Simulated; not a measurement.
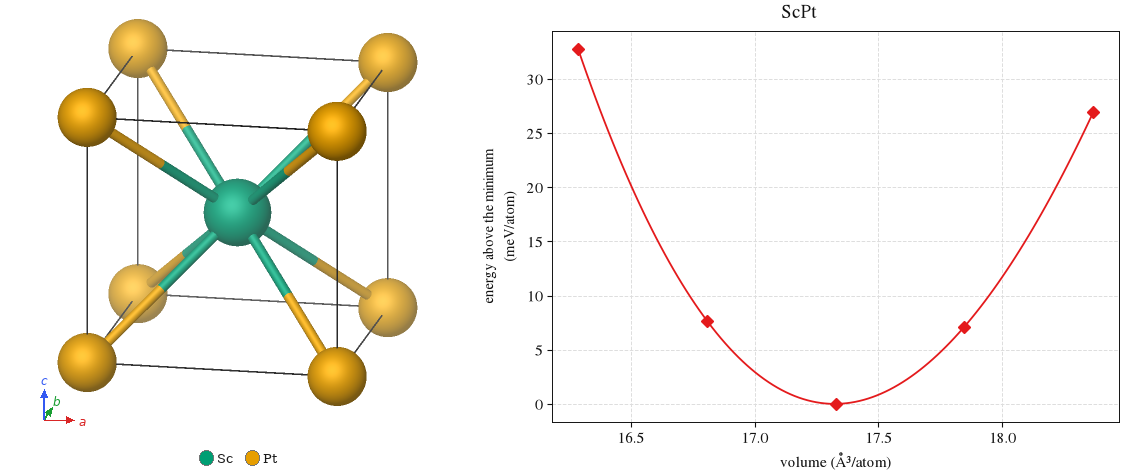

The picture above shows the energy above the minimum against volume for ScPt, space group Pm-3m (No. 221). The conventional cell is drawn beside the plot.

Starting cell:
```
CELL_PARAMETERS angstrom
3.26027 0.00000 0.00000
0.00000 3.26027 0.00000
0.00000 0.00000 3.26027
ATOMIC_POSITIONS crystal
Sc 0.50000 0.50000 0.50000
Pt 0.00000 0.00000 0.00000
```

Computed with an electronic-structure code: third-order Birch-Murnaghan fit to density functional energies at scaled volumes of the given relaxed cell, shape and atoms relaxed at each volume (as far as symmetry leaves them free); energies count from the fitted minimum; plane waves with PAW datasets, Γ-centred k mesh. Level: PBEsol, no spin polarisation.

- wave cutoff: 420 eV
- k mesh: 14×14×14
- occupations: Gaussian
- smearing width: 0.1 eV

From this curve and the settings, what does the calculation give for the pressure at the same points?

The pressure falls from 10.69 GPa at volume 16.288 Å³/atom to −7.83 GPa at 18.367 Å³/atom, and changes sign near 17.32 Å³/atom.

```
volume (Å³/atom)  pressure (GPa)
          16.288           10.69
          16.807            4.90
          17.327           -0.04
          17.847           -4.25
          18.367           -7.83
```

Wall times with 2 atoms in the input, where recorded: PBEsol single point (4 runs), 3.6 to 3.8 s each on one thread of Arm Neoverse V1; PBEsol cell relaxation, 16 s on one thread of Arm Neoverse V2. Each time covers all that its run computed. The hosts were shared, and the program was a development build.
